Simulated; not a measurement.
A series of calculations on Mo

## 1. Relaxation

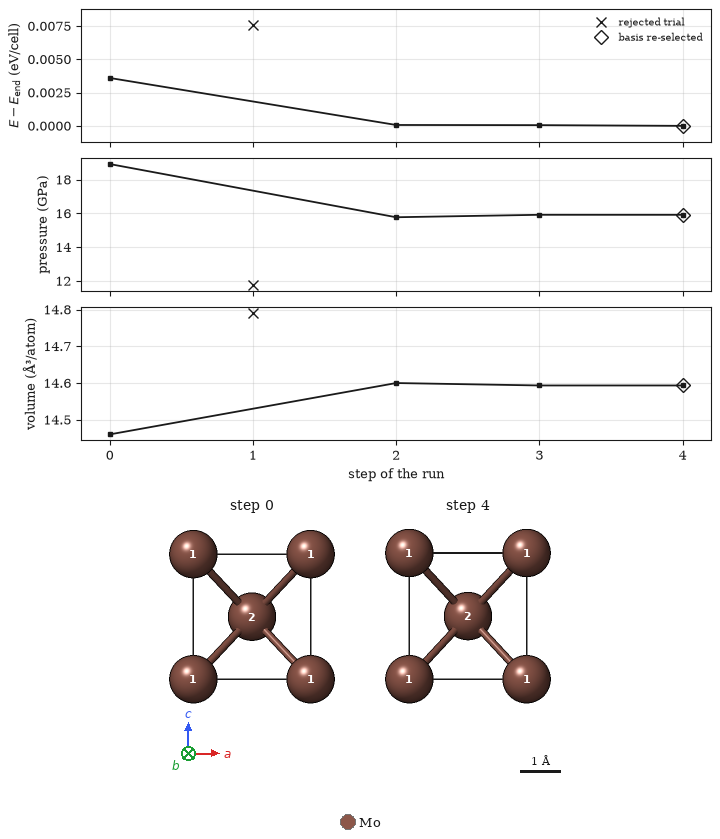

First and last geometry of a relaxation of solid Mo (set up in I4/mmm), with the history of the run. Style: ball-and-stick. Shown: the cell of the calculation, along the b axis.

Case: biaxial strain in the a-b plane of -4.0 %; c and atoms relaxed.

These are results of an electronic-structure code, DFT PBEsol, scalar-relativistic, plane waves, PAW, not measurements. (plane-wave cutoff 420 eV; k-point mesh 16 × 16 × 16; occupations gaussian; smearing width 0.1 eV; no spin polarisation; cell relaxed at fixed a, b, gamma; force threshold 0.008 eV/Å; at most 40 steps)

What do the curves and the structures tell?

Answer. It converged. No atom moves by more than 0.005 Å relative to the cell. The volume changes by +0.9 %, with a = b unchanged at 3.004 Å, c 3.204 → 3.234 Å (+0.9 %). Some distances before and after: Mo1–Mo2 2.661 → 2.670 Å. The space group stays I4/mmm (No. 139). After 2 accepted moves (4 points after the start) the energy has fallen by 3.6 meV per cell of the calculation. All forces vanish by symmetry, so only the cell relaxes. The pressure goes from 18.93 to 15.92 GPa. The line search rejected the trial step at point 1 of the run, counted from 0. At 1 point the geometry stayed and the basis and grid were re-selected for the new cell (energy shift of 0.1 meV per cell of the calculation at most each time). Cost: 63 s on 1 thread of Arm Neoverse V2, with other jobs on the host, peak memory 0.46 GiB.

```
step  E − E(0), meV/atom  pressure, GPa  volume, Å³/atom                      note
   0                0.00          18.93           14.460                          
   1                1.99          11.75           14.790                  rejected
   2               -1.77          15.77           14.600                          
   3               -1.77          15.92           14.593                          
   4               -1.80          15.92           14.593  same geometry, new basis
```

## 2. Relaxation

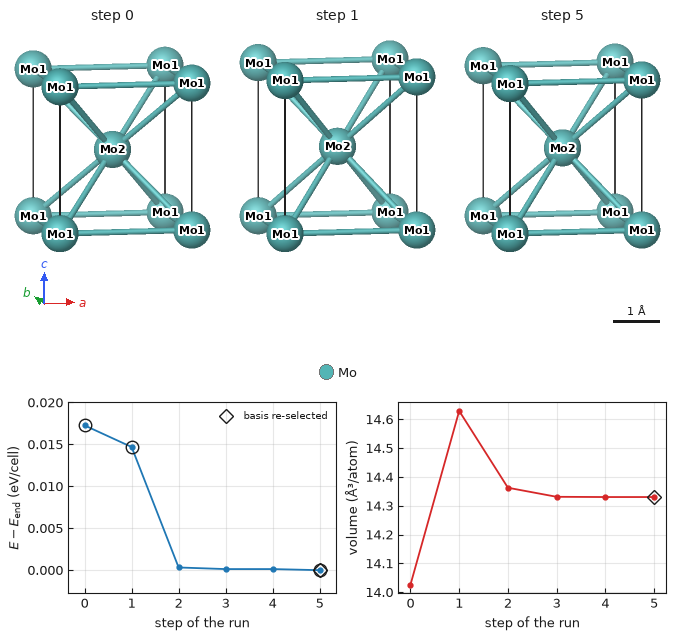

Frames of a relaxation of crystalline Mo (set up in I4/mmm), marked on the history of the run. A ball-and-stick model of the cell of the calculation, seen slightly off an axis.

Case: biaxial strain in the a-b plane of -6.0 %; c and atoms relaxed.

Level of theory: DFT PBEsol, scalar-relativistic, plane waves, PAW.

Input
```yaml
crystal:
  lattice:
    - [2.9415795687, 0.0, 0.0]
    - [0.0, 2.9415795687, 0.0]
    - [0.0, 0.0, 3.2419962055]
  atoms:
    - { symbol: Mo, position: [0.0, 0.0, 0.0] }
    - { symbol: Mo, position: [0.5, 0.5, 0.5] }
basis:
  ecutwfc: 420
kpoints:
  mp_grid: { grid: [16, 16, 16] }
hamiltonian:
  xc: pbesol
scf:
  occupations: { method: gaussian, width: 0.1 }
output:
  forces: true
  stress: true
  eigenvalues: true
relax:
  adjacent_minimum: "off"
  f_tol: 0.008
  max_steps: 40
  cell: { stress_tol: 0.015, fix: [a, b, gamma] }
```

Run as
```bash
dft run input.yaml --threads 1 --pin off --max-ram 2560MiB --backend cpu --events-out ev --progress --plain --runs-dir out
```

What happens along the run?

Over 4 accepted moves (5 points after the start) the energy falls by 17.3 meV per cell of the calculation. All forces vanish by symmetry, so only the cell relaxes. Pressure: 31.15 GPa at the start and 23.42 GPa at the end. The SCF was repeated once at an unchanged geometry on a basis and grid sized afresh for the cell, which shifted the energy by 0.1 meV per cell of the calculation at most. The atoms keep their places relative to the cell (all moves are under 0.005 Å). The volume changes by +2.2 %, with a = b unchanged at 2.942 Å, c 3.242 → 3.312 Å (+2.2 %). Near-neighbour distances that change, for instance: Mo1–Mo2 2.637 → 2.659 Å. The space group stays I4/mmm (No. 139). Energy changes below include the shifts from bases selected anew. From step 0 to 1: volume +4.3 %, energy −2.6 meV per cell of the calculation. From step 1 to 5: volume −2.0 %, energy −14.7 meV per cell of the calculation.

```csv
step,"E − E(0), meV/atom","pressure, GPa","volume, Å³/atom",note
0,0.00,31.15,14.026,
1,-1.29,16.59,14.629,
2,-8.47,22.65,14.363,
3,-8.57,23.41,14.331,
4,-8.57,23.43,14.330,
5,-8.63,23.42,14.330,"same geometry, new basis"
```

## 3. Series

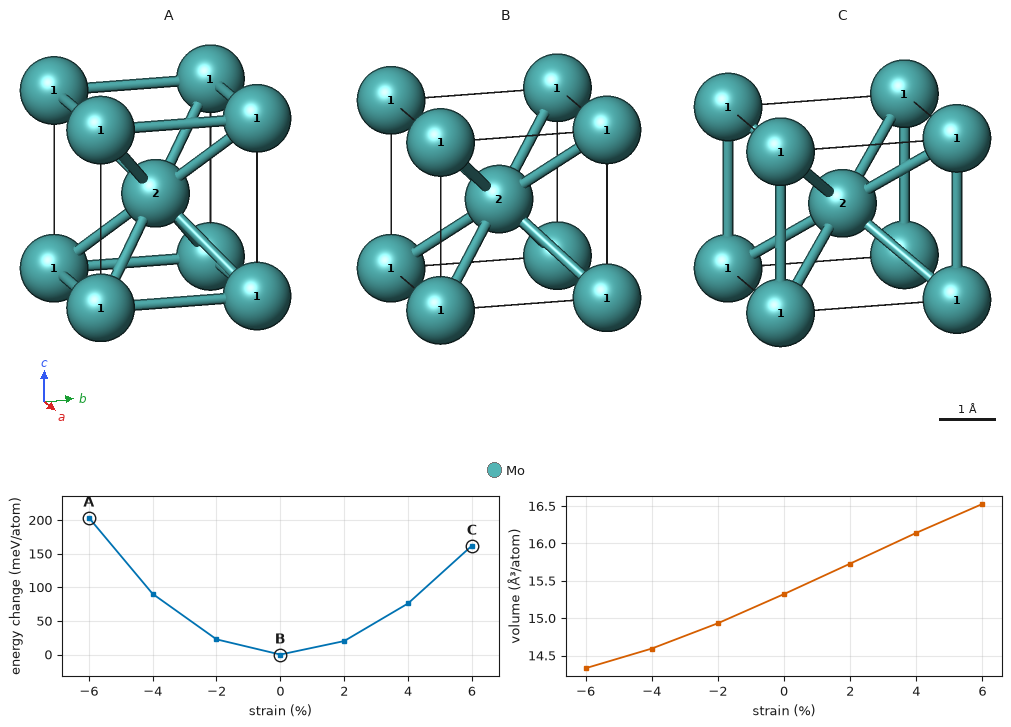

Members of a series of calculations on a crystal of Mo (set up in Im-3m), marked on the first curve. Style: ball-and-stick. Shown: the cell of the calculation, slightly off an axis.

Method: DFT PBEsol, scalar-relativistic, plane waves, PAW. (plane-wave cutoff 420 eV; k-point mesh 16 × 16 × 16; occupations gaussian; smearing width 0.1 eV; no spin polarisation)

Question: Describe the series.

Answer: Biaxial strain in the a–b plane, c and atoms relaxed. A (strain −6.0 %): energy change 204 meV/atom, volume 14.33 Å³ per atom. B (strain 0.0 %): energy change 0.0 meV/atom, volume 15.32 Å³ per atom. C (strain 6.0 %): energy change 162 meV/atom, volume 16.53 Å³ per atom. The rest compares A with C. The drawn cell changes as follows: a = b 2.942 → 3.317 Å (+12.8 %), c 3.312 → 3.004 Å (−9.3 %); the volume changes by +15.3 %. Near-neighbour distances before and after: Mo–Mo 2.942 → 3.317 Å, Mo–Mo 3.312 → 3.004 Å, Mo–Mo 2.659 → 2.785 Å.
